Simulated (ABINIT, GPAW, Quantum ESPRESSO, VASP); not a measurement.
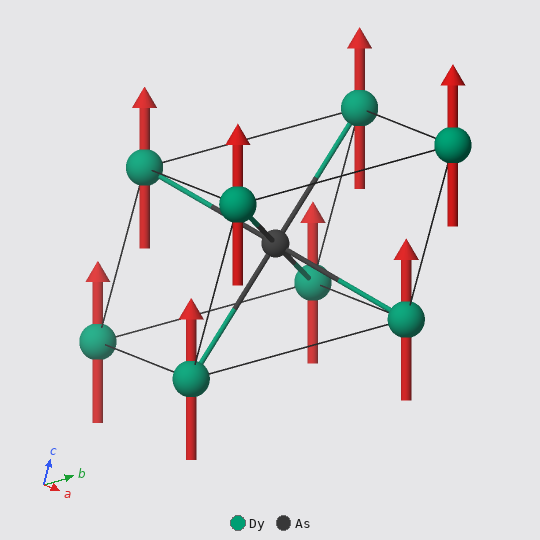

DyAs, rock salt (NaCl type), space group Fm-3m (No. 225), a = 5.780 Å, b = 5.780 Å, c = 5.780 Å, α = 90.00°, β = 90.00°, γ = 90.00°. The run's cell of 2 atoms, with the site moments from Quantum ESPRESSO (SSSP 1.3 efficiency) as arrows (above 0.25 μB; red up, blue down). The cell is a structure as deposited in the Crystallography Open Database.

One fixed geometry in four programs or potential sets. Alike in all runs: functional PBE; k mesh 8 × 8 × 8 on the run's cell of 2 atoms; occupations fermi-dirac, width 0.05 eV; collinear spin, ferromagnetic start; no spin-orbit coupling. All runs are metallic.

| program | pressure (GPa) | net moment (μB per cell of 2) |
| --- | --- | --- |
| Quantum ESPRESSO (SSSP 1.3 efficiency) | 2.5 | 4.92 |
| ABINIT (JTH PAW PBE v2.0) | 3.0 | 0.19 |
| GPAW (PAW data 1.2.1) | 2.6 | 4.90 |
| VASP (PBE potentials, release 64 Dy, As) | ? | ? |

### What does VASP (PBE potentials, release 64 Dy, As) give?

A pressure of 2.8 GPa and a moment of 4.84 μB. The other rows span 2.5 to 3.0 GPa and 0.19 to 4.92 μB.

### Is this cell larger or smaller than the equilibrium cell of this functional?

Smaller: all pressures given are positive (2.5 to 3.0 GPa), so its volume would grow.

Plane-wave pressures hold the error of each finite cutoff. Each run keeps the magnetic state that it reached from a ferromagnetic start.

Notes on single rows: GPAW (PAW data 1.2.1): one-centre terms of the f shell are cut off.

Caveat: semilocal functionals without U treat localised f shells poorly, and where the shell is open runs can settle in different occupations.

Wall time with 2 atoms in the input: PBE single point in Quantum ESPRESSO, 2.6 min on one thread. The hosts were shared with other jobs. The version of Quantum ESPRESSO was 7.5.
